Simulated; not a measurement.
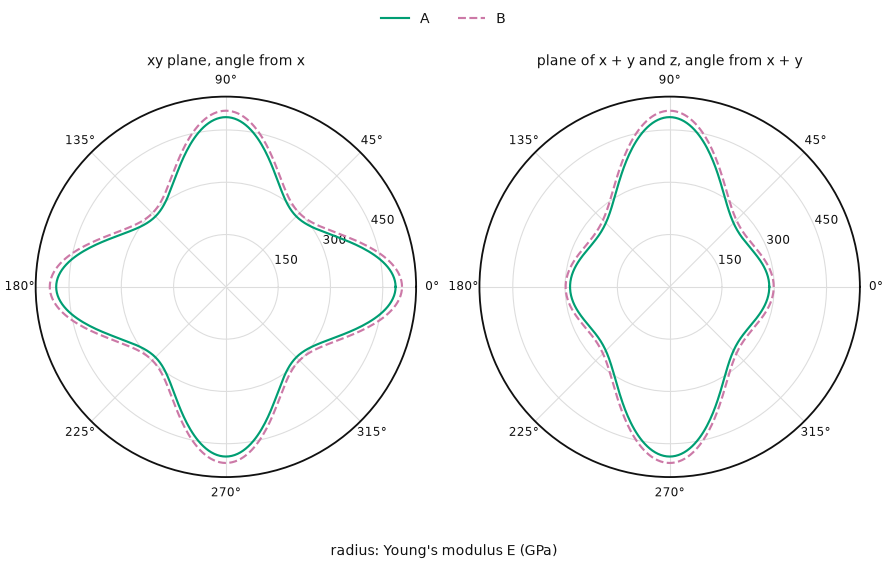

The figure compares two calculations of the directional Young's modulus. The first is for MnV, space group Pm-3m (No. 221).

Cell as given: a = 2.792 Å, b = 2.792 Å, c = 2.792 Å, α = 90.00°, β = 90.00°, γ = 90.00°; 2 atoms.

How it was computed, with an electronic-structure code: elastic stress-strain coefficients at zero temperature from small strains of the given cell, Voigt order xx yy zz yz xz xy, Cartesian axes of the cell vectors; plane waves with PAW datasets, Γ-centred k mesh. Level: LDA, no spin polarisation.

- wave cutoff: 420 eV
- k mesh: 16×16×16
- occupations: Fermi–Dirac
- smearing width: 0.15 eV
- ions: relaxed
- strain amplitude: 0.005

In the second, the cell is expanded by 1.4 % in volume, to 11.03 Å³/atom.

Which of A and B is the second calculation, and what did the change do?

Answer. A. The bulk modulus falls from 304.7 to 288.2 GPa (−5.4 %), the shear modulus falls from 131.8 to 126.7 GPa (−3.9 %), the least Young's modulus over all directions falls from 262.6 to 251.2 GPa (−4.3 %) and the largest falls from 505.3 to 486.8 GPa (−3.7 %). The shift of the bulk modulus amounts to a pressure derivative K′ = −d ln K/d ln V of 4.12.

For both, limits of the calculation: metal sensitive to the k mesh; no spin polarisation, a magnetic state may lie lower.

Timing: of two timed runs behind this (LDA elastic-constant; inputs of 2 atoms), the shorter took 84 s of wall time and the longer 86 s, on one thread of Arm Neoverse V2. Launch command: `dft run input.yaml --threads 1 --pin off --max-ram 3072MiB --backend cpu --events-out ev --progress --plain --runs-dir out`. The hosts were shared with other jobs. The program was a development build.
